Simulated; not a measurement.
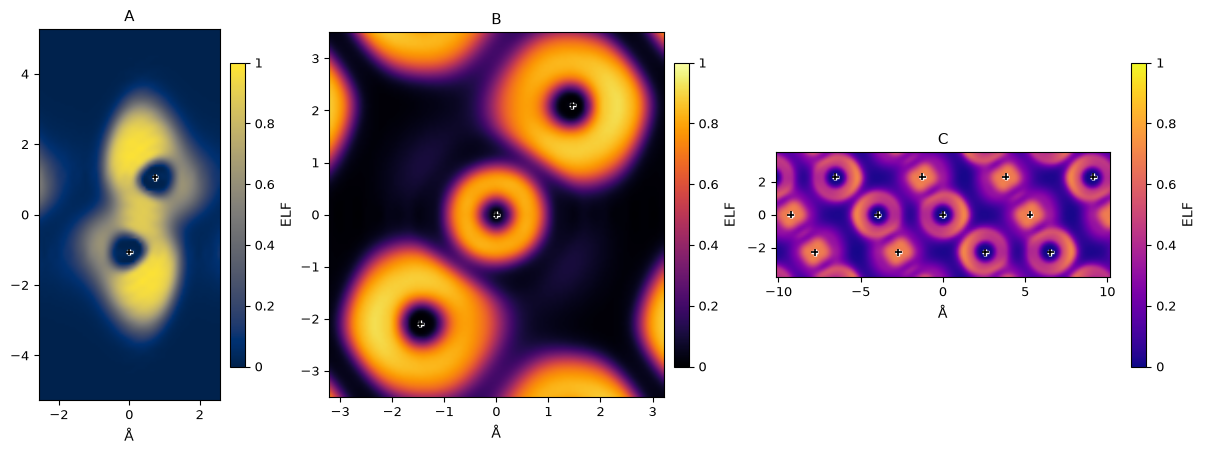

The electron localisation function of 3 systems, each on a plane through atoms (crosses mark nuclei in the plane).

Level of theory: DFT PBE+D3(BJ), scalar-relativistic, plane waves, PAW.

System 1: TePt, the (110) plane of the conventional cell. Space group R-3m.

System 2: P (slab), the (100) plane of the calculation cell, a cut from vacuum to vacuum. 

System 3: ZrS₂, the (110) plane of the conventional cell. Space group P-3m1; a structure from a database of computed crystals, not necessarily the ambient phase.

```
Zr S
1.0
     3.63511    0.00000    0.00000
    -1.81755    3.14810    0.00000
     0.00000    0.00000    5.72040
Zr S
1 2
Direct
  0.00000 0.00000 0.00000
  0.66667 0.33333 0.74473
  0.33333 0.66667 0.25527
```

**Which map belongs to which system?**

Panel A is system 2, P: the plane holds P. P–P (2.25 Å): the ELF peaks at about 0.90 between the atoms: a covalent bond. Panel B is system 3, ZrS₂: the plane holds Zr and S. Zr–S (2.56 Å): the ELF peaks at about 0.85 in the valence shell of S, 0.8 Å from its nucleus, and is about 0.40 at the midpoint. Panel C is system 1, TePt: the plane holds Te and Pt. Te–Pt (2.61 Å): the ELF is about 0.50 at the midpoint.

Run times: 3 timed runs behind this (PBE+D3(BJ) cell relaxation; inputs of 3 to 4 atoms) needed 4.6 s to 2.5 min of wall time each, on 1 to 2 threads of various AMD EPYC and Intel Xeon processors. The hosts were shared with other jobs. The program was a development build.
